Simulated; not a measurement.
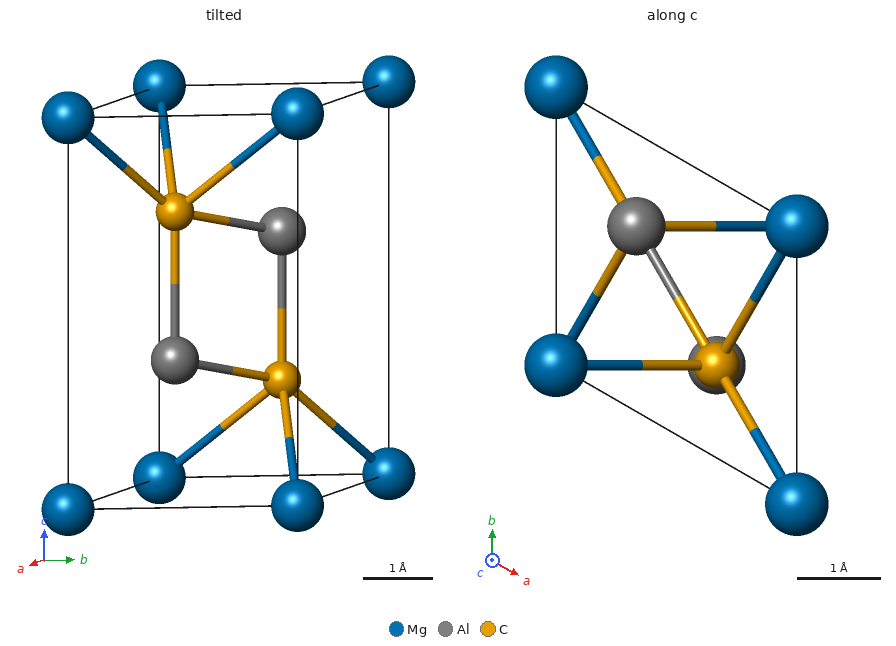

Ball-and-stick drawing of the structure, looking slightly off an axis and along the c axis. Thin lines show the conventional unit cell, with boundary atoms drawn in all their periodic places.

MgAl$_{2}$C$_{2}$, CaAl₂Si₂ type, space group P-3m1 (No. 164), a = 3.373 Å, b = 3.373 Å, c = 5.784 Å, α = 90.00°, β = 90.00°, γ = 120.00°. Provenance: a structure listed in the Materials Project. Earlier steps of the study, as a rule a relaxation of our own, may have changed the cell and positions, so they can lie some per cent off the listed ones. It was the input of a calculation with the program.

This one geometry was computed with an electronic-structure code (DFT, plane waves, PAW) at three levels of theory: r2SCAN, PBE and HSE06. It was relaxed beforehand with r2SCAN.

Q: Which level gives the highest pressure at this volume, and what does that say about its equilibrium volume?

A: Highest: PBE (2.7 GPa), which points to the largest equilibrium volume. Lowest, with the smallest volume: HSE06 (-0.7 GPa). Levels within 0.5 GPa of each other can't be told apart.

Q: How does the band gap change with the level of theory?

A: PBE: a gap of 1.74 eV, indirect; r2SCAN: a gap of 2.12 eV, indirect; HSE06: a gap of 2.49 eV, indirect.

Q: Collect the results in a table.

A:
| level | cutoff (eV) | k-mesh of the run's cell | gap (eV) | pressure (GPa) |
| --- | --- | --- | --- | --- |
| r2SCAN | 500 | 12×12×4 | 2.12 | 0.0 |
| PBE | 420 | 12×12×4 | 1.74 | 2.7 |
| HSE06 | 420 | 6×6×4 | 2.49 | -0.7 |

Gaps are taken on the k-mesh, the band path or extra points of each run.

Wall time of the runs with 5 atoms in the input: PBE single point, 1.4 s; r2SCAN single point, 3.6 s; HSE06 single point, 42 s. They ran on 4 threads of Arm Neoverse V1. Launch command: `dft run input.yaml --threads 4 --pin off --max-ram 4608MiB --backend cpu --events-out ev --progress --plain --runs-dir out`. The times give a sense of scale, and aren't a controlled comparison. The hosts were shared with other jobs. The program was a development build.
